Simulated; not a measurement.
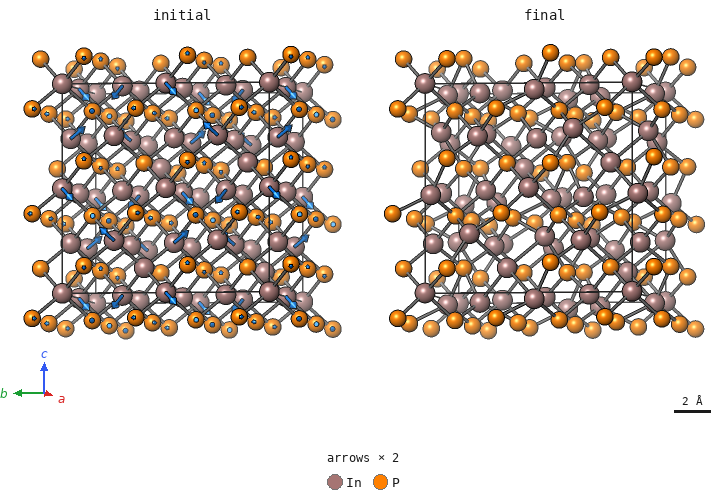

The structure of a defect cell of composition In9P7 (coarse preliminary run) before (left) and after (right) a relaxation, at one scale. The blue arrows give the displacements, 2 times their true length.

The picture is a ball-and-stick view of the conventional cell (4 times the calculation's cell) (origin shifted), seen from a free direction. Lengths and directions refer to the drawn axes.

Case: In on a P site (d), charge +0, atoms relaxed at the host's cell.

Method: DFT PBE, scalar-relativistic, plane waves, PAW. Set-up: plane-wave cutoff 420 eV; k-point mesh 1 × 1 × 1; occupations gaussian; smearing width 0.02 eV; no spin polarisation; atoms relaxed in a fixed cell; force threshold 0.025 eV/Å; at most 45 steps.

### Describe what moved and what it gained.

The largest moves, 0.65 Å, are those of In atoms. By element the largest moves are In 0.65 Å, P 0.15 Å. The lattice vectors keep their values. Near-neighbour distances that change, for instance: In–In 2.581 → 3.232 Å, In–P 2.581 → 2.512 Å, In–P 2.581 → 2.544 Å. Among the angles between lasting bonds that change: In–P–In 109.5° → 76.0°, In–In–P 109.5° → 92.7°, P–In–P 109.5° → 119.8°. After 6 accepted moves (7 points after the start) the energy has fallen by 2.937 eV per cell of the calculation. The largest force component goes from 1.3 to 0.025 eV/Å. 1 step only repeated the SCF at the same geometry.

Limits of the set-up: the k-point mesh may be coarse for a cell with partly filled bands; the periodic images lie only 8.4 Å apart, so the values are limited by the cell's size.

Time and hardware: the PBE relaxation behind this (16 atoms in its input) took 25 s on 4 threads of Intel Xeon at 2.7 GHz, with a peak memory of 0.57 GiB. Launch command: `dft run input.yaml --threads 4 --pin off --max-ram 10240MiB --backend cpu --events-out ev --progress --plain --runs-dir out`. The machine was shared, so the time is rough. The program was a development build.
